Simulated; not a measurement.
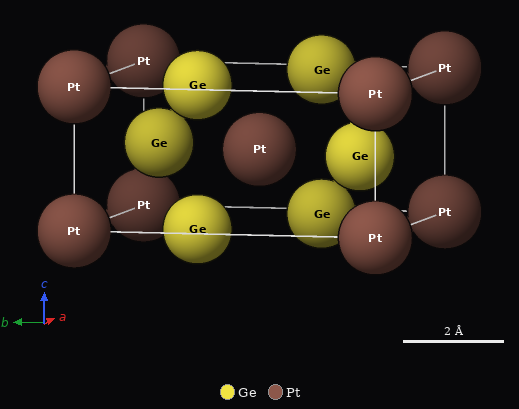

Figure 1. The input geometry (spheres-only view of the cell of the calculation, seen at an oblique angle).

## Single-point calculation, with input and output: Ge2Pt (part 1 of 2)

Ge2Pt (Pnnm, 6 atoms in the cell), computed with DFT, PBE, plane waves, PAW, spin-orbit coupling.

The structure derives from an entry of the Crystallography Open Database.

**What the program printed**
```
Engine: dft, aarch64-unknown-linux-gnu
Pseudopotentials: kind: paw_fr
Pseudopotential: Ge, paw_fr, valence charge 14, recommended cutoff 420 eV (normal), Ge.paw#standard-fr
Pseudopotential: Pt, paw_fr, valence charge 18, recommended cutoff 420 eV (normal), Pt.paw#standard-fr
Functional definition: PBE
  parameter kappa = 0.804
  parameter beta = 0.06672455060314922
  exchange = pbe_x(kappa = kappa, mu = beta*pi^2/3)
  correlation = pbe_c(beta = beta)
non-collinear run that drives no moment, with spin-orbit: no starting moment large enough to seed its density (crystal.atoms[].spin), no starting occupations that ask for one, no magnetisation constraint and no magnetic field, so the semilocal B_xc is pinned to zero
Crystal: 6 atoms, lattice volume = 104.357 Å³
Basis set: ecut = 420 eV, 2023 PW (Γ), exchange–correlation on 80×90×40 points (8 copies of the dense FFT grid, shifted against one another)
Bands: 112, of which v1, the nominal top of the filled ones, is band 92 counted from 1 (91 counted from 0)
Symmetry: 8 space group operations + 8 with time reversal
Magnetic group: BNS 58.394 (UNI 492), of the structure as read, at distance tolerance 4.7e-5 Å
k-points: 72 of 240
Projection manifold: j_resolved (fully-relativistic pseudo-atomic orbitals)
Non-local potential: Ge, projectors of the file, l = 0: 2, l = 1: 4, l = 2: 6, l = 3: 2
Non-local potential: Pt, projectors of the file, l = 0: 3, l = 1: 4, l = 2: 4, l = 3: 2
PAW form: soft (Blöchl's): semilocal exchange-correlation on the pseudo side does not see the compensation charge
PAW one-centre angular grid: Ge, 590 points (default); XC on 64 Gauss nodes
PAW one-centre angular grid: Pt, 590 points (default); XC on 64 Gauss nodes
Initial density: superposition of atomic densities (chi_scale 0.1, normalization cell, long waves kept (reshape's long-wave potential 0.00 eV rms))
Initial wavefunctions: pseudopotential atomic-orbital guess
Functional: x = pbe(κ = 0.804, μ = 0.2195149727645171), c = pbe(β = 0.06672455060314922)
spin=Noncollinear: Kerker preconditioning applied to the charge; magnetization (m_x, m_y, m_z) channels mix plain (no charge-response kernel on spin).
SCF iter   1: F=—  HF=-42301.584402 eV  |F-HF|=—  |Δ(HF+E_count)|=         —  Δρ=1.23e-1  dr2=2.47e1  dr2_m=0.00e0 (ungated)  ethr=3.10e-3  |M|=0.00e0 ∫|m|=0.00e0 μB  |m|>n=0.0e0 m-floor=0.0e0 τ_xc=0.0e0  β_m=0.30  ⟨swp⟩=5.4  Hψ=16262  notcnv=0  defer=190
SCF iter   2: F=—  HF=-42298.223732 eV  |F-HF|=—  |Δ(HF+E_count)|=    3.36e0  Δρ=5.70e-2  dr2=4.80e0  dr2_m=0.00e0 (ungated)  ethr=3.10e-3  |M|=0.00e0 ∫|m|=0.00e0 μB  |m|>n=0.0e0 m-floor=0.0e0 τ_xc=0.0e0  β_m=0.41  ⟨swp⟩=2.0  Hψ=5967  notcnv=0  defer=1008
SCF iter   3: F=—  HF=-42297.477028 eV  |F-HF|=—  |Δ(HF+E_count)|=   7.47e-1  Δρ=1.64e-2  dr2=1.39e-1  dr2_m=0.00e0 (ungated)  ethr=3.10e-3  |M|=0.00e0 ∫|m|=0.00e0 μB  |m|>n=0.0e0 m-floor=0.0e0 τ_xc=0.0e0  β_m=0.70  ⟨swp⟩=2.1  Hψ=4932  notcnv=0  defer=1008
SCF iter   4: F=—  HF=-42297.505483 eV  |F-HF|=—  |Δ(HF+E_count)|=   2.85e-2  Δρ=3.81e-3  dr2=1.28e-2  dr2_m=0.00e0 (ungated)  ethr=1.51e-4  |M|=0.00e0 ∫|m|=0.00e0 μB  |m|>n=0.0e0 m-floor=0.0e0 τ_xc=0.0e0  β_m=0.62  ⟨swp⟩=2.2  Hψ=8009  notcnv=0  defer=996
SCF iter   5: F=—  HF=-42297.498719 eV  |F-HF|=—  |Δ(HF+E_count)|=   6.76e-3  Δρ=2.05e-3  dr2=3.41e-3  dr2_m=0.00e0 (ungated)  ethr=1.39e-5  |M|=0.00e0 ∫|m|=0.00e0 μB  |m|>n=0.0e0 m-floor=0.0e0 τ_xc=0.0e0  β_m=0.81  ⟨swp⟩=2.0  Hψ=5759  notcnv=0  defer=996
SCF iter   6: F=—  HF=-42297.498689 eV  |F-HF|=—  |Δ(HF+E_count)|=   3.02e-5  Δρ=6.58e-4  dr2=4.56e-4  dr2_m=0.00e0 (ungated)  ethr=3.71e-6  |M|=0.00e0 ∫|m|=0.00e0 μB  |m|>n=0.0e0 m-floor=0.0e0 τ_xc=0.0e0  β_m=0.85  ⟨swp⟩=2.7  Hψ=6698  notcnv=0  defer=996
SCF iter   7: F=—  HF=-42297.498644 eV  |F-HF|=—  |Δ(HF+E_count)|=   4.47e-5  Δρ=2.15e-4  dr2=3.68e-5  dr2_m=0.00e0 (ungated)  ethr=4.96e-7  |M|=0.00e0 ∫|m|=0.00e0 μB  |m|>n=0.0e0 m-floor=0.0e0 τ_xc=0.0e0  β_m=0.93  ⟨swp⟩=2.0  Hψ=6240  notcnv=0  defer=996
SCF iter   8: F=—  HF=-42297.498557 eV  |F-HF|=—  |Δ(HF+E_count)|=   8.72e-5  Δρ=4.67e-5  dr2=2.35e-6  dr2_m=0.00e0 (ungated)  ethr=4.00e-8  |M|=0.00e0 ∫|m|=0.00e0 μB  |m|>n=0.0e0 m-floor=0.0e0 τ_xc=0.0e0  β_m=0.96  ⟨swp⟩=2.0  Hψ=4923  notcnv=0  defer=996
SCF iter   9: F=-42297.498558 eV  HF=-42297.498558 eV  |F-HF|=1.58e-8  |Δ(HF+E_count)|=   4.22e-7  Δρ=9.11e-6  dr2=6.13e-8  dr2_m=0.00e0 (ungated)  ethr=1.09e-10  |M|=0.00e0 ∫|m|=0.00e0 μB  |m|>n=0.0e0 m-floor=0.0e0 τ_xc=0.0e0  ⟨swp⟩=11.8  Hψ=28438  notcnv=0
SCF 1 converged in 9 iterations: F = -42297.498558 eV  dr2 = 6.13e-8
  greatest PAW one-centre occupation: 1.000 electrons in one spin orbital (limit 2), on the Pt atom at site 5 (counted from 0), in its partial waves of l = 0
SCF converged after 9 iterations
Magnetization: |M| = 0.0000 μB,  M = (+0.0000, +0.0000, +0.0000) μB
Absolute magnetization: 0.0000 μB (∫|m|)
  site 0: m = (+0.0000, +0.0000, +0.0000) μB, |m| = 0.0000 μB  (R = 1.03 Å)
  site 1: m = (+0.0000, +0.0000, +0.0000) μB, |m| = 0.0000 μB  (R = 1.03 Å)
  site 2: m = (+0.0000, +0.0000, +0.0000) μB, |m| = 0.0000 μB  (R = 1.03 Å)
  site 3: m = (+0.0000, +0.0000, +0.0000) μB, |m| = 0.0000 μB  (R = 1.03 Å)
  site 4: m = (+0.0000, +0.0000, +0.0000) μB, |m| = 0.0000 μB  (R = 1.03 Å)
  site 5: m = (+0.0000, +0.0000, +0.0000) μB, |m| = 0.0000 μB  (R = 1.03 Å)
Free energy (F): -42297.498558 eV
Harris-Foulkes:  -42297.498558 eV  (|F-HF|=1.58e-8)
Internal energy: -42297.493776 eV  (E = F + TS)
E sigma→0 (E₀):  -42297.496167 eV
Entropy (-TS):   -0.004782 eV (-0.797 meV/atom)
Fermi energy:    14.527615 eV
--- Per-component energies (eV) ---
  E_band       = -853.264646
  E_kinetic    = 1724.039686
  E_local      = -12311.388503  (includes V_loc(G=0)·N_el)
  E_nonlocal   = 2044.922589
  E_hartree    = 5186.083269
  E_xc         = -829.790036
  E_vxc        = -869.546388  (∫ρ·V_xc dr)
  E_paw        = -27038.008842  (= ΣΔE_a)
  E_vpaw       = -1813.444912  (= ΣTr[D̂ρ^β])
  E_aug_tail   = 0.001641  (compensation charges beyond the density's cutoff)
  E_ewald      = -11073.353579
  E_smearing   = -0.004782  (= −TS)
  E_closure    = -0.000000  (closes the sum)
  Σ components = -42297.498558   (vs F -42297.498558, Δ=0.00e0)
--- Forces (eV/Å), atoms counted from 1 ---
  atom   1  Ge    -0.03087002     0.01674067    -0.00000000
  atom   2  Ge     0.03087002    -0.01674067     0.00000000
  atom   3  Ge     0.03087002     0.01674067     0.00000000
  atom   4  Ge    -0.03087002    -0.01674067    -0.00000000
  atom   5  Pt     0.00000000    -0.00000000    -0.00000000
  atom   6  Pt     0.00000000     0.00000000     0.00000000
  max |Σ_I F_I| component: 3.47e-18 eV/Å
--- Stress (GPa, compression-positive) ---
        5.377611       0.000000      -0.000000
        0.000000       5.644374      -0.000000
       -0.000000      -0.000000       5.025323
  P = ⅓ Tr σ = 5.3491 GPa (53.491 kbar)
--- Band table (eV; the first three rows and the last of 72) ---
  k-point 0: bands = ["-84.2212", "-84.2212", "-84.2212", "-84.2212", "-49.5607", "-49.5607", "-49.5605", "-49.5605", "-34.6458", "-34.6458", "-34.6444", "-34.6444", "-34.5330", "-34.5330", "-34.5326", "-34.5326", "-10.2502", "-10.2502", "-10.2487", "-10.2487", "-10.2296", "-10.2296", "-10.2289", "-10.2289", "-10.1932", "-10.1932", "-10.1838", "-10.1838", "-10.1640", "-10.1640", "-10.1612", "-10.1612", "-9.6781", "-9.6781", "-9.6754", "-9.6754", "-9.6620", "-9.6620", "-9.6594", "-9.6594", "-9.6274", "-9.6274", "-9.6174", "-9.6174", "-9.6164", "-9.6164", "-9.6128", "-9.6128", "-9.5736", "-9.5736", "-9.5631", "-9.5631", "-9.5489", "-9.5489", "-9.5440", "-9.5440", "1.9679", "1.9679", "4.1603", "4.1603", "5.9694", "5.9694", "6.1914", "6.1914", "7.5596", "7.5596", "8.4414", "8.4414", "8.6693", "8.6693", "9.7860", "9.7860", "9.9057", "9.9057", "10.6844", "10.6844", "11.1902", "11.1902", "11.3520", "11.3520", "11.6694", "11.6694", "12.0363", "12.0363", "12.2417", "12.2417", "12.2834", "12.2834", "12.3113", "12.3113", "12.5931", "12.5931", "16.1329", "16.1329", "19.0941", "19.0941", "19.7985", "19.7985", "20.1147", "20.1147", "20.5545", "20.5545", "20.8411", "20.8411", "21.1827", "21.1827", "22.8806", "22.8806", "23.6091", "23.6091", "23.7399", "23.7399"]
  k-point 1: bands = ["-84.2207", "-84.2207", "-84.2207", "-84.2207", "-49.5625", "-49.5625", "-49.5624", "-49.5624", "-34.6456", "-34.6456", "-34.6443", "-34.6443", "-34.5436", "-34.5436", "-34.5432", "-34.5432", "-10.2464", "-10.2464", "-10.2449", "-10.2449", "-10.2272", "-10.2272", "-10.2264", "-10.2264", "-10.1927", "-10.1927", "-10.1839", "-10.1839", "-10.1649", "-10.1649", "-10.1623", "-10.1623", "-9.6748", "-9.6748", "-9.6727", "-9.6727", "-9.6584", "-9.6584", "-9.6555", "-9.6555", "-9.6277", "-9.6277", "-9.6191", "-9.6191", "-9.6183", "-9.6183", "-9.6154", "-9.6154", "-9.5741", "-9.5741", "-9.5642", "-9.5642", "-9.5486", "-9.5486", "-9.5442", "-9.5442", "2.1512", "2.1512", "4.3220", "4.3220", "6.0645", "6.0645", "6.2794", "6.2794", "7.8350", "7.8350", "8.5562", "8.5562", "8.8877", "8.8877", "9.8338", "9.8338", "9.9443", "9.9443", "10.5656", "10.5656", "10.6847", "10.6847", "11.3303", "11.3303", "11.7902", "11.7902", "12.0308", "12.0308", "12.1593", "12.1593", "12.4186", "12.4186", "12.5138", "12.5138", "12.8856", "12.8856", "16.1226", "16.1226", "17.6884", "17.6884", "19.4705", "19.4705", "19.9859", "19.9859", "20.2643", "20.2643", "20.8145", "20.8145", "21.1447", "21.1447", "21.8154", "21.8154", "22.0290", "22.0290", "22.7422", "22.7422"]
```

The run behind this (6 atoms in its input) needed 32 s on 8 threads of Arm Neoverse V2, with a peak memory of 2.2 GiB. Command: `dft run input.yaml --threads 8 --pin off --max-ram 15360MiB --backend cpu --events-out ev --progress --plain --runs-dir out`. The host was shared with other jobs. The program was a development build.
